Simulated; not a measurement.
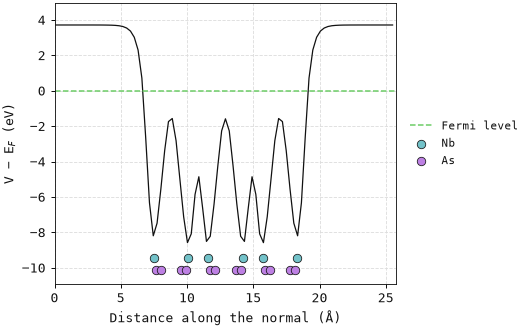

Describe the figure.

Plane-averaged electrostatic potential energy of an electron across the slab; circles at the bottom mark the heights of the atoms. System: a (100) slab cut from NbAs2 (C2/m), unrelaxed, ended by NbAs planes, 18 atoms in the cell. DFT PBE, scalar-relativistic, plane waves, PAW, no spin polarisation, 10×5×1 k mesh, 420 eV cutoff, Gaussian smearing of 0.1 eV.

The work function is 3.72 eV, the same on both faces. The two vacuum levels agree, so the slab has no net dipole along its normal. The outermost atoms are 10.8 Å apart, which leaves 15.0 Å of vacuum in a cell 25.8 Å high.

The atoms aren't at rest in this cell (largest force 1.5 eV/Å), so the relaxed material can differ.

Timing: the PBE single point behind this (18 atoms in its input) needed 3.6 min (wall time) on 2 threads of Arm Neoverse V2, with a peak memory of 2.2 GiB. The host was shared, and the program was a development build.
